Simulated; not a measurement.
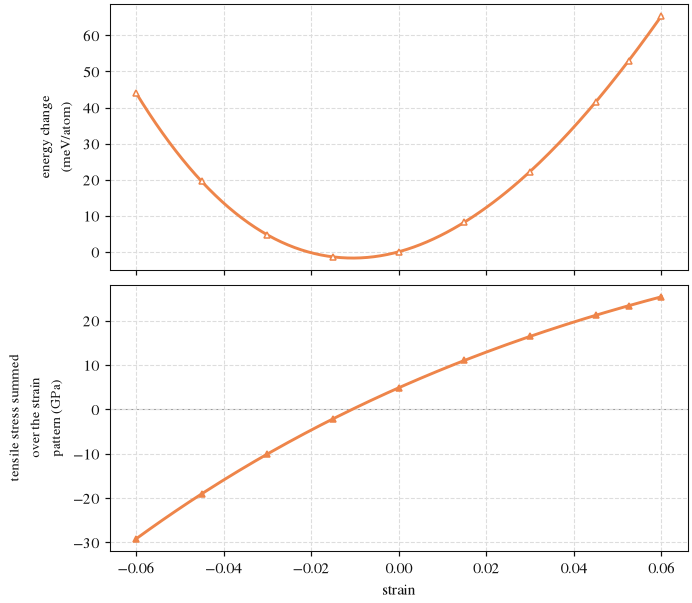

Plotted: energy change and tensile stress summed over the strain pattern against strain for AlGaN₂, space group P3m1 (No. 156).

Cell as given: a = 3.145 Å, b = 3.145 Å, c = 5.097 Å, α = 90.00°, β = 90.00°, γ = 120.00°; 4 atoms.

Calculation: homogeneous strain of a crystal along one Voigt pattern with engineering shear, fractional coordinates fixed, by plane-wave density functional theory with PAW datasets, free energies less that of the undisturbed cell; scalar-relativistic. Level: LDA, no spin polarisation.

- wave cutoff: 420 eV
- k mesh: 9×9×6
- occupations: Gaussian
- smearing width: 0.05 eV
- k shift: (0, 0, 0) (mesh steps)
- start: as given
- strain pattern: (0, 0, 1, 0, 0, 0) (xx yy zz yz xz xy with engineering shear)

Give the values behind the plot as a table.

```csv
strain,energy change (meV/atom),tensile stress summed over the strain pattern (GPa)
-0.0600,44.11,-29.2
-0.0450,19.52,-19.1
-0.0300,4.70,-10.1
-0.0150,-1.41,-2.1
0.0000,0.00,4.9
0.0150,8.21,11.0
0.0300,22.26,16.4
0.0450,41.55,21.2
0.0525,52.96,23.3
0.0600,65.41,25.4
```

Keep in mind: odd k mesh can miss points on the zone edge; reference crystal is not relaxed.

Time and hardware: 10 of the runs behind this (LDA single point; inputs of 4 atoms) took 1.8 to 6.9 s of wall time each (median 5.4 s), on 1 to 2 threads of Intel Xeon 6975P-C (Granite Rapids), where recorded. Some hosts were shared with other jobs. The program was a development build.
